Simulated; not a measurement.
Input

```
crystal:
  lattice:
    - [2.0273717651, 1.1705036343, 6.6343427726]
    - [-2.0273717651, 1.1705036343, 6.6343427726]
    - [0.0, -2.3410072687, 6.6343427726]
  atoms:
    - { symbol: In, position: [0.500247, 0.500247, 0.500247] }
    - { symbol: Ga, position: [0.000219, 0.000219, 0.000219] }
    - { symbol: P, position: [0.119575, 0.119575, 0.119575] }
    - { symbol: P, position: [0.629958, 0.629958, 0.629958] }
basis:
  ecutwfc: 420
kpoints:
  mp_grid: { grid: [12, 12, 12] }
hamiltonian:
  xc: pbesol
scf:
  occupations: { method: gaussian, width: 0.02 }
output:
  forces: true
  stress: true
  eigenvalues: true
  write_density: true
  write_potential: true
  elf: true
  volumetric_format: npy
relax:
  adjacent_minimum: "off"
  f_tol: 0.01
  max_steps: 40
```

Launched as:

```sh
dft run input.yaml --threads 1 --pin off --max-ram 2560MiB --backend cpu --events-out ev --progress --plain --runs-dir out
```

Below, planes, directions and counts refer to the conventional cell (a = 4.05 Å, b = 4.05 Å, c = 19.90 Å, α = 90.00°, β = 90.00°, γ = 120.00°).

The fields are those of the run's last geometry, not of the input's.

Space group R3m; a cell that goes back to a database of computed crystals (as listed there, or changed since), not necessarily the ambient phase; computed pressure about −3 GPa in this cell.

Computed with DFT PBEsol, scalar-relativistic, plane waves, PAW.

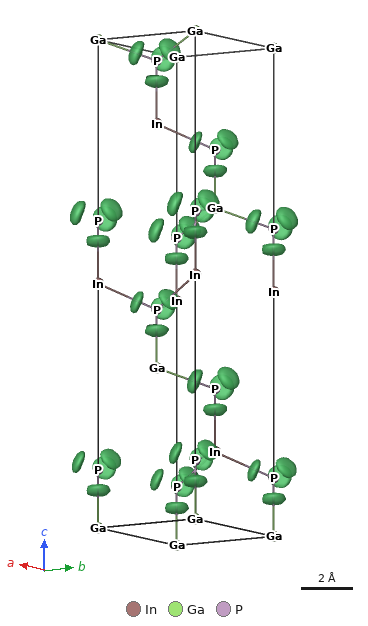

InGaP$_{2}$. Isosurface of the ELF at 0.85 (green), seen at an oblique angle. Core shells and regions of very low density are left out. Sticks mark near contacts.

In a PAW calculation such maps are meaningful between the atoms, not at the nuclei.

Identify the bonds, lone pairs and shells in this picture.

Answer. The ELF exceeds this value in twelve lobes of the valence shell of P pointing towards Ga (polar bonds) and twelve lobes of the valence shell of P pointing towards In (polar bonds), counted in one cell of 12 atoms. Any copies at cell faces, edges or corners count once. Profiles from the grid: Ga–P (2.38 Å): the ELF peaks at about 0.90 between the atoms, as expected for a covalent bond. In–P (2.52 Å): the ELF peaks at about 0.90 in the valence shell of P, 0.8 Å from its nucleus, and is about 0.55 at the midpoint.

Timing: the PBEsol relaxation behind this (4 atoms in its input) took 1.9 min of wall time on one thread of Intel Xeon Platinum 8259CL (Skylake/Cascade Lake), with a peak memory of 0.69 GiB. The host was shared with other jobs. The program was a development build.
